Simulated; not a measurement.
## C: geometry relaxation (part 1 of 3)

C (slab, 8 atoms in the cell), computed with DFT, revPBE, plane waves, PAW, no spin polarisation.

The structure derives from a Materials Project entry. The input holds or restrains some coordinates. Figures and captions count atoms from 1; the log counts them from 0 in places.

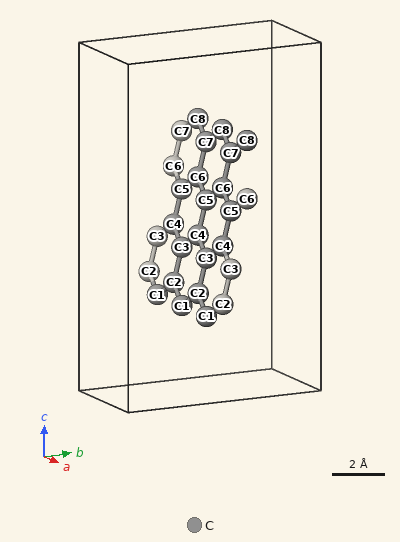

The input geometry (ball-and-stick view of the 2 repeat of the cell, with the vacuum cut short, seen slightly off an axis; neighbours outside the cell are drawn fainter; atoms are numbered from 1 in the order of the input). An atom can appear more than once, as a periodic image.

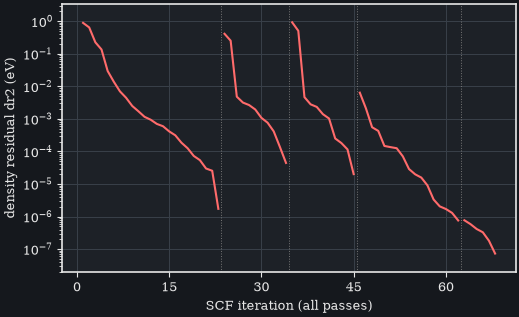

Convergence of the self-consistent field: density residual dr2 against the SCF iteration. The dotted lines part the SCF passes of the relaxation: geometry steps, rejected trials and re-solves on a re-selected basis. The 5 passes take 6 to 23 iterations each, 68 in all.

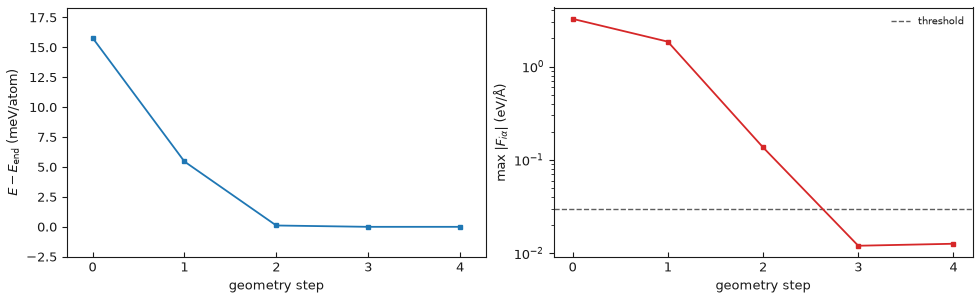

Progress of the restrained relaxation, step by step (the first geometry is step 0 here and step 1 in the log).

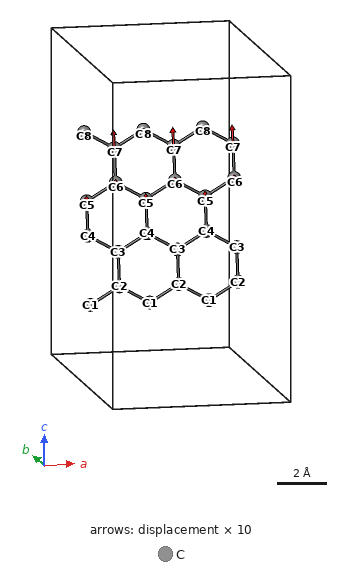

The starting structure with the displacements as red arrows, magnified 10 times (ball-and-stick view of the 3 repeat of the cell, with the vacuum cut short, seen slightly off an axis). After 4 geometry steps the energy has fallen by 15.8 meV per atom. Largest force component left free by the constraints: 3.2 eV/Å at the start, 0.013 eV/Å at the end. C7 moves most: 0.079 Å. The lattice vectors keep their values. Among the contacts that change: C6–C7 1.420 → 1.482 Å, C7–C8 1.420 → 1.381 Å, C4–C5 1.420 → 1.444 Å. Among the angles that change: C8–C7–C8 120.0° → 125.8°, C6–C7–C8 120.0° → 117.1°. (Atoms are counted from 1 in the order of the input.)

These pictures come from the run below.

**Input**
```yaml
crystal:
  lattice:
    - [2.4588140226, 0.0, 0.0]
    - [-1.2294070113, 8.7848638378, 0.0]
    - [0.0, 0.0, 23.8863084286]
  atoms:
    - { symbol: C, position: [0.0391697949, 0.0783395899, 0.3558523924] }
    - { symbol: C, position: [0.5489622437, 0.0979244873, 0.3846819139] }
    - { symbol: C, position: [0.5685471411, 0.1370942823, 0.442340957] }
    - { symbol: C, position: [0.0783395899, 0.1566791797, 0.4711704785] }
    - { symbol: C, position: [0.0979244873, 0.1958489747, 0.5288295215] }
    - { symbol: C, position: [0.6077169361, 0.2154338721, 0.557659043] }
    - { symbol: C, position: [0.6273018335, 0.2546036671, 0.6153180861] }
    - { symbol: C, position: [0.1370942823, 0.2741885645, 0.6441476076] }
kpoints:
  mp_grid: { grid: [12, 4, 1] }
hamiltonian:
  xc: revpbe
scf:
  occupations: { method: gaussian, width: 0.1 }
  mixing: { algorithm: anderson, beta: 0.3, ndim: 2 }
output:
  forces: true
  eigenvalues: true
relax:
  adjacent_minimum: "off"
  f_tol: 0.03
  max_steps: 70
  constraints: [{ sites: [0, 1, 2, 3] }]
efield:
  axis: 3
  dipole_correction: true
  ramp_width: 0.04
```

Launched with:
```bash
dft run input.yaml --threads 2 --pin off --max-ram 5120MiB --backend cpu --events-out ev --progress --plain --runs-dir out
```

**Output**
```
Warning: crystal.symmetry: narrowed to the stabiliser of the k-point mesh — unitary ops 2 → 1; excluded 1 operation that carries a point of the 12×4×1 mesh (shift [0, 0, 0]) off the mesh (the run samples exactly the mesh kpoints.mp_grid names, as under crystal.symmetry.detect: false, and its converged state has the mesh's symmetry, not the crystal's; ε∞, the Born charges and the force constants of a linear response (`dielectric:` by the response, `phonons.method: dfpt`) are averaged over those of the crystal's operations that the state keeps within a tolerance, where `mesh_tensors`, `unaveraged_element` or `gamma_mean_max_change_ev_ang2` stands beside them; a row that `dielectric.field_direction` solves alone is averaged likewise, with nothing beside; a Γ-centred mesh of equal divisions is mapped onto itself by every operation and keeps the whole group, as does a half-shifted one under kpoints.further_shifts: images)
Engine: dft, x86_64-unknown-linux-gnu
Pseudopotentials: kind: paw
Pseudopotential: C, paw, valence charge 4, recommended cutoff 420 eV (normal), C.paw
Functional definition: revPBE
  parameter kappa = 1.245
  parameter beta = 0.06672455060314922
  exchange = pbe_x(kappa = kappa, mu = beta*pi^2/3)
  correlation = pbe_c(beta = beta)
Crystal: 8 atoms, lattice volume = 515.953 Å³
Basis set: ecut = 420 eV, 10015 PW (Γ), exchange–correlation on 36×120×320 points (8 copies of the dense FFT grid, shifted against one another)
Bands: 24, of which v1, the nominal top of the filled ones, is band 16 counted from 1 (15 counted from 0)
Symmetry: 1 space group operations
k-points: 26 of 48 (time reversal used)
Non-local potential: C, projectors of the file, l = 0: 2, l = 1: 2, l = 2: 1
PAW form: soft (Blöchl's): semilocal exchange-correlation on the pseudo side does not see the compensation charge
PAW frozen core: C, regenerated for the run's functional, and the local potential with it (the file was generated under x = pbe(κ = 0.804, μ = 0.2195149727645171), c = pbe(β = 0.06672455060314922))
PAW one-centre angular grid: C, 110 points (default); XC on 64 Gauss nodes
Initial density: superposition of atomic densities (neutral atoms: chi_scale 0, normalization atom), corrected by the library's trained network
Initial wavefunctions: pseudopotential atomic-orbital guess
Functional: x = revpbe(κ = 1.245, μ = 0.2195149727645171), c = pbe(β = 0.06672455060314922)
SCF iter   1: F=—  HF=-2008.839626 eV  |F-HF|=—  |Δ(HF+E_count)|=         —  Δρ=1.26e-2  dr2=8.94e-1  ethr=1.77e-3  p=0.000 e·Å  D=2.52e-14 V/Å  ΔV_dip=-0.00 eV  dr2_dipole=1.76e-8  V_vac-E_F(+/−)=6.58/6.58 eV  ⟨swp⟩=9.1  Hψ=4094  notcnv=0  defer=29
efield: sawtooth ramp at fractional position 0.9800 (placed from the atoms, in the widest stretch of the axis that holds none; the zero of the levels goes with the place), width 0.0400; the density the first Hamiltonian is built on has a dipole p = 0.000 e·Å; the dipole correction subtracts the counter field D = 2.52e-14 V/Å, which shifts the + side's vacuum level by -0.00 eV against the − side's; the planar-averaged density in the ramp window peaks in size at 2.0e-5 e/Å³
preconditioner: auto → LDOS  [metal: Δε(μ)=0.038 eV  Ē_g=12.978 eV  σ=0.100 eV  W_gap=0.21  n_scr=48 (ndim 2)  ℏωp=9.2 eV  f_vac=0.779  D(μ)=7.52/eV (n_scr^D=44)  β=0.3 kept]
SCF iter   2: F=—  HF=-2008.794294 eV  |F-HF|=—  |Δ(HF+E_count)|=   4.53e-2  Δρ=9.79e-3  dr2=6.47e-1  ethr=1.77e-3  p=-0.000 e·Å  D=-3.14e-6 V/Å  ΔV_dip=0.00 eV  dr2_dipole=3.62e-7  V_vac-E_F(+/−)=6.51/6.51 eV  ⟨swp⟩=1.7  Hψ=885  notcnv=0  defer=51  κ⁻¹=1.0e0(r=1)
SCF iter   3: F=—  HF=-2008.744061 eV  |F-HF|=—  |Δ(HF+E_count)|=   5.02e-2  Δρ=5.52e-3  dr2=2.26e-1  ethr=1.77e-3  p=-0.000 e·Å  D=-3.07e-5 V/Å  ΔV_dip=0.00 eV  dr2_dipole=4.11e-6  V_vac-E_F(+/−)=6.30/6.30 eV  ⟨swp⟩=3.1  Hψ=818  notcnv=0  defer=46  κ⁻¹=1.0e0(r=1)
SCF iter   4: F=—  HF=-2008.727622 eV  |F-HF|=—  |Δ(HF+E_count)|=   1.64e-2  Δρ=4.41e-3  dr2=1.36e-1  ethr=7.08e-4  p=-0.000 e·Å  D=-6.41e-5 V/Å  ΔV_dip=0.00 eV  dr2_dipole=8.88e-6  V_vac-E_F(+/−)=6.18/6.18 eV  ⟨swp⟩=2.4  Hψ=697  notcnv=0  defer=49  κ⁻¹=1.0e0(r=1)
SCF iter   5: F=—  HF=-2008.706281 eV  |F-HF|=—  |Δ(HF+E_count)|=   2.13e-2  Δρ=2.52e-3  dr2=2.97e-2  ethr=4.26e-4  p=-0.000 e·Å  D=-1.19e-4 V/Å  ΔV_dip=0.00 eV  dr2_dipole=4.82e-6  V_vac-E_F(+/−)=5.89/5.89 eV  ⟨swp⟩=3.4  Hψ=993  notcnv=0  defer=53  κ⁻¹=1.0e0(r=1)
SCF iter   6: F=—  HF=-2008.710915 eV  |F-HF|=—  |Δ(HF+E_count)|=   4.63e-3  Δρ=1.80e-3  dr2=1.39e-2  ethr=9.28e-5  p=-0.000 e·Å  D=-1.08e-4 V/Å  ΔV_dip=0.00 eV  dr2_dipole=2.43e-7  V_vac-E_F(+/−)=5.83/5.82 eV  ⟨swp⟩=2.0  Hψ=869  notcnv=0  defer=56  κ⁻¹=1.0e0(r=1)
SCF iter   7: F=—  HF=-2008.717285 eV  |F-HF|=—  |Δ(HF+E_count)|=   6.37e-3  Δρ=1.17e-3  dr2=7.03e-3  ethr=4.35e-5  p=-0.000 e·Å  D=-7.21e-5 V/Å  ΔV_dip=0.00 eV  dr2_dipole=3.76e-6  V_vac-E_F(+/−)=5.81/5.81 eV  ⟨swp⟩=2.3  Hψ=821  notcnv=0  defer=56  κ⁻¹=1.0e0(r=1)
SCF iter   8: F=—  HF=-2008.719878 eV  |F-HF|=—  |Δ(HF+E_count)|=   2.59e-3  Δρ=8.27e-4  dr2=4.46e-3  ethr=2.20e-5  p=-0.000 e·Å  D=-3.76e-5 V/Å  ΔV_dip=0.00 eV  dr2_dipole=1.19e-5  V_vac-E_F(+/−)=5.83/5.83 eV  ⟨swp⟩=1.8  Hψ=654  notcnv=0  defer=60  κ⁻¹=1.0e0(r=1)
SCF iter   9: F=—  HF=-2008.720502 eV  |F-HF|=—  |Δ(HF+E_count)|=   6.24e-4  Δρ=5.67e-4  dr2=2.50e-3  ethr=1.40e-5  p=0.000 e·Å  D=7.02e-6 V/Å  ΔV_dip=-0.00 eV  dr2_dipole=1.26e-5  V_vac-E_F(+/−)=5.87/5.87 eV  ⟨swp⟩=3.0  Hψ=849  notcnv=0  defer=60  κ⁻¹=1.0e0(r=1)
SCF iter  10: F=—  HF=-2008.720020 eV  |F-HF|=—  |Δ(HF+E_count)|=   4.82e-4  Δρ=4.85e-4  dr2=1.72e-3  ethr=7.83e-6  p=0.000 e·Å  D=3.09e-5 V/Å  ΔV_dip=-0.00 eV  dr2_dipole=5.76e-6  V_vac-E_F(+/−)=5.90/5.90 eV  ⟨swp⟩=1.8  Hψ=712  notcnv=0  defer=56  κ⁻¹=1.0e0(r=1)
SCF iter  11: F=—  HF=-2008.719875 eV  |F-HF|=—  |Δ(HF+E_count)|=   1.45e-4  Δρ=4.10e-4  dr2=1.16e-3  ethr=5.37e-6  p=0.000 e·Å  D=6.11e-5 V/Å  ΔV_dip=-0.00 eV  dr2_dipole=7.51e-7  V_vac-E_F(+/−)=5.94/5.95 eV  ⟨swp⟩=2.0  Hψ=683  notcnv=0  defer=56  κ⁻¹=1.0e0(r=1)
SCF iter  12: F=—  HF=-2008.720195 eV  |F-HF|=—  |Δ(HF+E_count)|=   3.20e-4  Δρ=3.54e-4  dr2=9.45e-4  ethr=3.62e-6  p=0.000 e·Å  D=6.94e-5 V/Å  ΔV_dip=-0.00 eV  dr2_dipole=5.29e-7  V_vac-E_F(+/−)=5.96/5.96 eV  ⟨swp⟩=1.1  Hψ=588  notcnv=0  defer=56  κ⁻¹=1.0e0(r=1)
SCF iter  13: F=—  HF=-2008.720577 eV  |F-HF|=—  |Δ(HF+E_count)|=   3.82e-4  Δρ=2.62e-4  dr2=7.03e-4  ethr=2.95e-6  p=0.000 e·Å  D=7.30e-5 V/Å  ΔV_dip=-0.00 eV  dr2_dipole=7.65e-8  V_vac-E_F(+/−)=5.99/5.99 eV  ⟨swp⟩=2.1  Hψ=759  notcnv=0  defer=55  κ⁻¹=1.0e0(r=1)
SCF iter  14: F=—  HF=-2008.720711 eV  |F-HF|=—  |Δ(HF+E_count)|=   1.34e-4  Δρ=2.23e-4  dr2=5.97e-4  ethr=2.20e-6  p=0.000 e·Å  D=6.50e-5 V/Å  ΔV_dip=-0.00 eV  dr2_dipole=2.48e-8  V_vac-E_F(+/−)=6.00/6.01 eV  ⟨swp⟩=1.0  Hψ=587  notcnv=0  defer=55  κ⁻¹=1.0e0(r=1)
SCF iter  15: F=—  HF=-2008.720786 eV  |F-HF|=—  |Δ(HF+E_count)|=   7.50e-5  Δρ=1.54e-4  dr2=4.15e-4  ethr=1.86e-6  p=0.000 e·Å  D=3.91e-5 V/Å  ΔV_dip=-0.00 eV  dr2_dipole=1.16e-8  V_vac-E_F(+/−)=6.02/6.02 eV  ⟨swp⟩=1.8  Hψ=708  notcnv=0  defer=55  κ⁻¹=1.0e0(r=1)
SCF iter  16: F=—  HF=-2008.720766 eV  |F-HF|=—  |Δ(HF+E_count)|=   1.96e-5  Δρ=1.24e-4  dr2=3.14e-4  ethr=1.30e-6  p=0.000 e·Å  D=1.57e-5 V/Å  ΔV_dip=-0.00 eV  dr2_dipole=1.29e-7  V_vac-E_F(+/−)=6.03/6.03 eV  ⟨swp⟩=1.0  Hψ=638  notcnv=0  defer=54  κ⁻¹=1.0e0(r=1)
SCF iter  17: F=—  HF=-2008.720741 eV  |F-HF|=—  |Δ(HF+E_count)|=   2.54e-5  Δρ=9.44e-5  dr2=1.86e-4  ethr=9.82e-7  p=-0.000 e·Å  D=-2.55e-5 V/Å  ΔV_dip=0.00 eV  dr2_dipole=6.55e-7  V_vac-E_F(+/−)=6.03/6.03 eV  ⟨swp⟩=1.0  Hψ=571  notcnv=0  defer=54  κ⁻¹=1.0e0(r=1)
SCF iter  18: F=—  HF=-2008.720752 eV  |F-HF|=—  |Δ(HF+E_count)|=   1.12e-5  Δρ=8.48e-5  dr2=1.26e-4  ethr=5.82e-7  p=-0.000 e·Å  D=-4.35e-5 V/Å  ΔV_dip=0.00 eV  dr2_dipole=8.85e-7  V_vac-E_F(+/−)=6.03/6.03 eV  ⟨swp⟩=1.0  Hψ=568  notcnv=0  defer=54  κ⁻¹=1.0e0(r=1)
SCF iter  19: F=—  HF=-2008.720767 eV  |F-HF|=—  |Δ(HF+E_count)|=   1.54e-5  Δρ=8.25e-5  dr2=7.30e-5  ethr=3.93e-7  p=-0.000 e·Å  D=-6.34e-5 V/Å  ΔV_dip=0.00 eV  dr2_dipole=9.54e-7  V_vac-E_F(+/−)=6.02/6.02 eV  ⟨swp⟩=2.0  Hψ=613  notcnv=0  defer=54  κ⁻¹=1.0e0(r=1)
SCF iter  20: F=—  HF=-2008.720769 eV  |F-HF|=—  |Δ(HF+E_count)|=   1.15e-6  Δρ=7.45e-5  dr2=5.42e-5  ethr=2.28e-7  p=-0.000 e·Å  D=-6.04e-5 V/Å  ΔV_dip=0.00 eV  dr2_dipole=6.86e-7  V_vac-E_F(+/−)=6.02/6.01 eV  ⟨swp⟩=1.0  Hψ=572  notcnv=0  defer=54  κ⁻¹=1.0e0(r=1)
SCF iter  21: F=—  HF=-2008.720764 eV  |F-HF|=—  |Δ(HF+E_count)|=   4.56e-6  Δρ=5.79e-5  dr2=3.00e-5  ethr=1.69e-7  p=-0.000 e·Å  D=-4.55e-5 V/Å  ΔV_dip=0.00 eV  dr2_dipole=1.06e-7  V_vac-E_F(+/−)=6.00/6.00 eV  ⟨swp⟩=2.2  Hψ=713  notcnv=0  defer=54  κ⁻¹=1.0e0(r=1)
SCF iter  22: F=—  HF=-2008.720765 eV  |F-HF|=—  |Δ(HF+E_count)|=   8.13e-7  Δρ=5.33e-5  dr2=2.56e-5  ethr=7.03e-8  p=-0.000 e·Å  D=-4.01e-5 V/Å  ΔV_dip=0.00 eV  dr2_dipole=6.69e-8  V_vac-E_F(+/−)=6.00/6.00 eV  ⟨swp⟩=17.5  Hψ=3561  notcnv=0  κ⁻¹=1.0e0(r=1)
SCF iter  23: F=-2008.720770 eV  HF=-2008.720758 eV  |F-HF|=1.17e-5  |Δ(HF+E_count)|=   6.68e-6  Δρ=1.93e-5  dr2=1.73e-6  ethr=7.03e-8  p=0.000 e·Å  D=1.28e-5 V/Å  ΔV_dip=-0.00 eV  dr2_dipole=6.13e-8  V_vac-E_F(+/−)=5.99/5.99 eV  ⟨swp⟩=13.0  Hψ=3251  notcnv=0
SCF 1 converged in 23 iterations: F = -2008.720770 eV  dr2 = 1.73e-6
  greatest PAW one-centre occupation: 0.702 electrons in one spin orbital (limit 2), on the C atom at site 7 (counted from 0), in its partial waves of l = 0
```
